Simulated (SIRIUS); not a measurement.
# Ge (P1) in SIRIUS: single point with PBEsol

Aim: the single point of Ge with PBEsol.

Program: SIRIUS 7.12.0. These are calculated values, not measurements. Logs are shortened: lines on timing, memory, paths and dates and some standing lists are left out, and cuts for length are marked. The log counts tension as positive stress, the text compression.

**1. The cell of the first run**

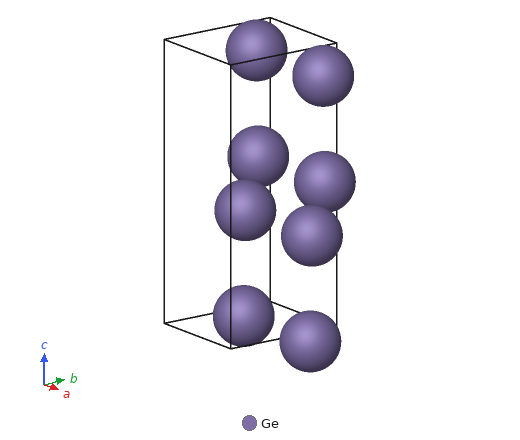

The structure, seen slightly off an axis (germanium purple).

This isn't the form of Ge at room conditions, which is diamond.

**2. Single point, PBEsol (atoms moved at random, drawn with an rms of 0.05 Å)**

Input file sirius.json:

```json
{
  "control": {
    "processing_unit": "cpu",
    "verbosity": 2,
    "num_bands_to_print": 39,
    "print_forces": true,
    "print_stress": true
  },
  "parameters": {
    "electronic_structure_method": "pseudopotential",
    "xc_functionals": ["XC_GGA_X_PBE_SOL", "XC_GGA_C_PBE_SOL"],
    "gk_cutoff": 8.9,
    "pw_cutoff": 17.8,
    "ngridk": [8, 8, 4],
    "shiftk": [0, 0, 0],
    "smearing": "fermi_dirac",
    "smearing_width": 0.0018374661,
    "num_bands": 39,
    "num_mag_dims": 0,
    "num_dft_iter": 100,
    "energy_tol": 1e-08,
    "density_tol": 1e-06
  },
  "iterative_solver": {
    "type": "davidson",
    "min_tolerance": 1e-10
  },
  "mixer": {
    "type": "anderson",
    "beta": 0.7,
    "max_history": 8
  },
  "settings": {
    "tol_ne": 1e-10,
    "pseudo_grid_cutoff": 6.5
  },
  "unit_cell": {
    "lattice_vectors": [
      [7.55434240314, 0.0, 0.0],
      [-3.777171201665, 6.542252430131, 0.0],
      [0.0, 0.0, 12.471016918394]
    ],
    "atom_coordinate_units": "lattice",
    "atom_types": ["Ge"],
    "atom_files": {
      "Ge": "Ge.json"
    },
    "atoms": {
      "Ge": [
        [0.328034, 0.664887, 0.939588],
        [0.677631, 0.339187, 0.433296],
        [0.343627, 0.670521, 0.567255],
        [0.673128, 0.326905, 0.061173]
      ]
    }
  }
}
```

Potentials or basis: PseudoDojo 0.4.1 PBEsol standard (scalar relativistic).

Launch:

```bash
$ upf_to_json Ge.upf
$ OMP_NUM_THREADS=4 sirius.scf --input=sirius.json --output=out.json --task=0
```

What it wrote:

```text
[info] SIRIUS version : 7.12.0
[info] number of MPI ranks           : 1
[info] MPI grid                      : 1 1
[info] maximum number of OMP threads : 4
[fft] FFT context for density and potential
[fft] =====================================
[fft]   comm size                             : 1
[fft]   plane wave cutoff                     : 17.8
[fft]   grid size                             : 45 45 75   total : 151875
[fft]   grid limits                           : -22 22   -22 22   -37 37
[fft]   number of G-vectors within the cutoff : 29406
[fft]   local number of G-vectors             : 29406
[fft]   number of G-shells                    : 2931
[fft] FFT context for coarse grid
[fft] =====================================
[fft]   comm size                             : 1
[fft]   plane wave cutoff                     : 17.8
[fft]   grid size                             : 45 45 75   total : 151875
[fft]   grid limits                           : -22 22   -22 22   -37 37
[fft]   number of G-vectors within the cutoff : 29406
[fft]   local number of G-vectors             : 29406
[fft]   number of G-shells                    : 2931
[unit cell] lattice vectors
[unit cell]   a1 :       7.5543424031      0.0000000000      0.0000000000
[unit cell]   a2 :      -3.7771712017      6.5422524301      0.0000000000
[unit cell]   a3 :       0.0000000000      0.0000000000     12.4710169184
[unit cell] reciprocal lattice vectors
[unit cell]   b1 :       0.8317316018      0.4802004642     -0.0000000000
[unit cell]   b2 :       0.0000000000      0.9604009283      0.0000000000
[unit cell]   b3 :       0.0000000000     -0.0000000000      0.5038230121
[unit cell] unit cell volume :       616.34777293 [a.u.^3]
[unit cell] 1/sqrt(omega)    :         0.04027978
[unit cell] MT volume        :         0.00000000 ( 0.00%)
[unit cell] IT volume        :       616.34777293 (100.00%)
[unit cell] number of atom types : 1
[unit cell] type id : 0 symbol : Ge mt_radius :  15.590000 num_atoms : 4
[unit cell] total number of atoms : 4
[unit cell] number of symmetry classes : 4
[unit cell] number of PAW atoms : 0
[unit cell] atom id  type id  class id             position                      vector_field
[unit cell] ------------------------------------------------------------------------------------------
[unit cell]      0        0        0      0.32803   0.66489   0.93959      0.00000   0.00000   0.00000
[unit cell]      1        0        1      0.67763   0.33919   0.43330      0.00000   0.00000   0.00000
[unit cell]      2        0        2      0.34363   0.67052   0.56725      0.00000   0.00000   0.00000
[unit cell]      3        0        3      0.67313   0.32691   0.06117      0.00000   0.00000   0.00000
[unit cell] atom id         position (Cartesian, a.u.)
[unit cell] ---------------------------------------------
[... 318 lines left out ...]
[find] Energy
[find] --------------------------------------------------------------------------------
[find] valence_eval_sum               :     -20.51539356
[find] <rho|V^{XC}>                   :     -57.95261194
[find] <rho|E^{XC}>                   :     -86.37523860
[find] <mag|B^{XC}>                   :       0.00000000
[find] <rho|V^{H}>                    :     222.39602870
[find] one-electron contribution      :    -184.95881031 (Ha),    -369.91762062 (Ry)
[find] hartree contribution           :     111.19801435
[find] xc contribution                :     -86.37523860
[find] ewald contribution             :    -196.66706533
[find] PAW contribution               :       0.00000000
[find] smearing (-TS)                 :      -0.00005915
[find] SCF correction                 :      -0.00000241
[find] Total energy                   :    -356.80310230 (Ha),    -713.60620460 (Ry)
[find] Free energy (E-TS)             :    -356.80316145 (Ha),    -713.60632290 (Ry)
[find] band gap (eV)                  :       0.09924440
[find] Efermi                         :       0.34414011
[ground_state] === stress tensor components [kbar] ===
[ground_state] === stress_kin ===
[ground_state] -85274.671829    8.970488   -6.496919
[ground_state]     8.970488-85271.248197    2.420186
[ground_state]    -6.496919    2.420186-85262.553705
[ground_state] === stress_har ===
[ground_state] -17230.205875 -476.341576  284.138332
[ground_state]  -476.341576-17399.356879 -107.798646
[ground_state]   284.138332 -107.798646-18450.179676
[ground_state] === stress_ewald ===
[ground_state] 31946.821179 -776.430361  483.781963
[ground_state]  -776.43036131671.337177 -182.347205
[ground_state]   483.781963 -182.34720530259.751547
[ground_state] === stress_vloc ===
[ground_state] -5579.070306 1243.168577 -760.078466
[ground_state]  1243.168577-5137.797688  287.369861
[ground_state]  -760.078466  287.369861-2692.221647
[ground_state] === stress_xc ===
[ground_state] -13315.390191   -0.365007    0.244734
[ground_state]    -0.365007-13315.516482   -0.089559
[ground_state]     0.244734   -0.089559-13315.763091
[ground_state] === stress_core ===
[ground_state] 22959.535204   -0.150437    0.109290
[ground_state]    -0.15043722959.475133   -0.040939
[ground_state]     0.109290   -0.04093922959.315177
[ground_state] === stress_nonloc ===
[ground_state] 66494.458746   -6.059704    3.880766
[ground_state]    -6.05970466492.377429   -1.395744
[ground_state]     3.880766   -1.39574466499.808375
[ground_state] === stress_us_nl ===
[ground_state] 66494.458746   -6.059704    3.880766
[ground_state]    -6.05970466492.377429   -1.395744
[ground_state]     3.880766   -1.39574466499.808375
[ground_state] === stress_total ===
[ground_state]     1.476928   -7.208021    5.579700
[ground_state]    -7.208021   -0.729507   -1.882046
[ground_state]     5.579700   -1.882046   -1.843022
[ground_state] ==== total Forces in Ha/bohr =====
[ground_state] atom:    0, force:       0.0116687     -0.0026432     -0.0024956
[ground_state] atom:    1, force:       0.0005555     -0.0015991      0.0075967
[ground_state] atom:    2, force:      -0.0008284      0.0012266     -0.0073669
[ground_state] atom:    3, force:      -0.0113968      0.0030157      0.0022695
[ground_state] ==== ultrasoft contribution from Qij =====
[ground_state] atom:    0, force:       0.0000000      0.0000000      0.0000000
[ground_state] atom:    1, force:       0.0000000      0.0000000      0.0000000
[ground_state] atom:    2, force:       0.0000000      0.0000000      0.0000000
[ground_state] atom:    3, force:       0.0000000      0.0000000      0.0000000
[ground_state] ==== non-local contribution from Beta-projector =====
[ground_state] atom:    0, force:      -0.0027415      0.0028870     -0.0003132
[ground_state] atom:    1, force:      -0.0015351     -0.0013966     -0.0020316
[ground_state] atom:    2, force:      -0.0011561     -0.0023451      0.0019874
[ground_state] atom:    3, force:       0.0051163      0.0004079      0.0002719
[ground_state] ==== contribution from local potential =====
[ground_state] atom:    0, force:      -0.2855699      0.1108051      0.3078356
[ground_state] atom:    1, force:       0.0224255     -0.0235652      0.1869210
[ground_state] atom:    2, force:      -0.0842440     -0.0631324     -0.2134882
[ground_state] atom:    3, force:       0.3477123     -0.0236482     -0.2811795
[ground_state] ==== contribution from core density =====
[ground_state] atom:    0, force:      -0.0005734      0.0001071      0.0000670
[ground_state] atom:    1, force:      -0.0001001      0.0001398     -0.0010007
[ground_state] atom:    2, force:       0.0001669     -0.0000467      0.0009994
[ground_state] atom:    3, force:       0.0004975     -0.0002129     -0.0000672
[ground_state] ==== Ewald forces from ions =====
[ground_state] atom:    0, force:       0.3005535     -0.1164423     -0.3100860
[ground_state] atom:    1, force:      -0.0202349      0.0232227     -0.1762917
[ground_state] atom:    2, force:       0.0844046      0.0667509      0.2031334
[ground_state] atom:    3, force:      -0.3647233      0.0264687      0.2832444
[~DFT_ground_state] local op. applied: 144162
[~DFT_ground_state] evp. work count: 14896.9
[~DFT_ground_state] number of iterative solver steps: 5763
```

Run time: 7.4 min. Hardware: 4 threads of Intel Xeon Platinum 8375C at 2.90GHz (Ice Lake), shared host; peak memory 2.5 GiB.

What came out:

```yaml
Free_energy: -9709.1086 eV
Pressure: 0.0 GPa
Largest_force: 0.628 eV/Å
Band_gap_on_the_k_mesh: 0.10 eV
```

Forces in eV/Å, atoms in the order of the input:
```
Ge   0.600 -0.136 -0.128
Ge   0.029 -0.082  0.391
Ge  -0.043  0.063 -0.379
Ge  -0.586  0.155  0.117
```
